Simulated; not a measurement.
Input

```
crystal:
  lattice:
    - [6.5653716372, 0.0, 0.0]
    - [-3.2826858186, 5.6857786231, 0.0]
    - [0.0, 0.0, 22.4915934556]
  atoms:
    - { symbol: Se, position: [0.6666666667, 0.3333333333, 0.3556884494] }
    - { symbol: Se, position: [0.6666666667, 0.8333333333, 0.3556884494] }
    - { symbol: Se, position: [0.1666666666, 0.3333333333, 0.3556884494] }
    - { symbol: Se, position: [0.1666666667, 0.8333333333, 0.3556884494] }
    - { symbol: Mo, position: [0.499960056, 0.4998691443, 0.430128495] }
    - { symbol: Mo, position: [0.5000865592, 0.0001731183, 0.4302741748] }
    - { symbol: Mo, position: [-9.09117e-05, 0.4998691443, 0.430128495] }
    - { symbol: Mo, position: [0.0001291915, 0.000258383, 0.4301128438] }
    - { symbol: Se, position: [0.6668627381, 0.3337254762, 0.5047065377] }
    - { symbol: Se, position: [0.6670156396, 0.8331880292, 0.5045436671] }
    - { symbol: Se, position: [0.1667072047, 0.3334144095, 0.5047080318] }
    - { symbol: Se, position: [0.1661723897, 0.8331880292, 0.5045436671] }
    - { symbol: C, position: [0.4612248495, 0.922449699, 0.6369212362] }
    - { symbol: O, position: [0.3789029108, 0.7578058216, 0.6655689712] }
basis:
  ecutwfc: 420
kpoints:
  mp_grid: { grid: [3, 3, 1] }
hamiltonian:
  xc: pbe
  dispersion: d3bj
scf:
  occupations: { method: gaussian, width: 0.05 }
output:
  forces: true
  eigenvalues: true
  write_density: true
  volumetric_format: npy
efield:
  axis: 3
  dipole_correction: true
  ramp_width: 0.04
```

Command:

```sh
dft run input.yaml --threads 4 --pin off --max-ram 10240MiB --backend cpu --events-out ev --progress --plain --runs-dir out
```

Computed without spin polarisation.

Level of theory: DFT PBE+D3(BJ), scalar-relativistic, plane waves, PAW.

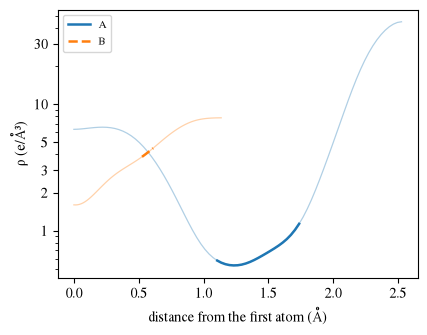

Mo$_{4}$CSe$_{8}$O (slab). Valence pseudo-density along straight lines between neighbouring atoms. Thin, pale parts lie inside the atomic spheres.

In a PAW calculation such maps are meaningful between the atoms, not at the nuclei.

Which curve belongs to which contact (C–O and Mo–Se)? The first atom named is at distance zero.

Answer. Curve A: Mo–Se (2.53 Å): ρ at the midpoint is about 0.53 e/Å³. Curve B: C–O (1.14 Å): ρ at the midpoint is about 4.1 e/Å³.

Time and hardware: the PBE+D3(BJ) single point behind this (14 atoms in its input) needed 20 s (wall time) on 4 threads of Arm Neoverse V1, with a peak memory of 2 GiB. The host was shared with other jobs. The program was a development build.
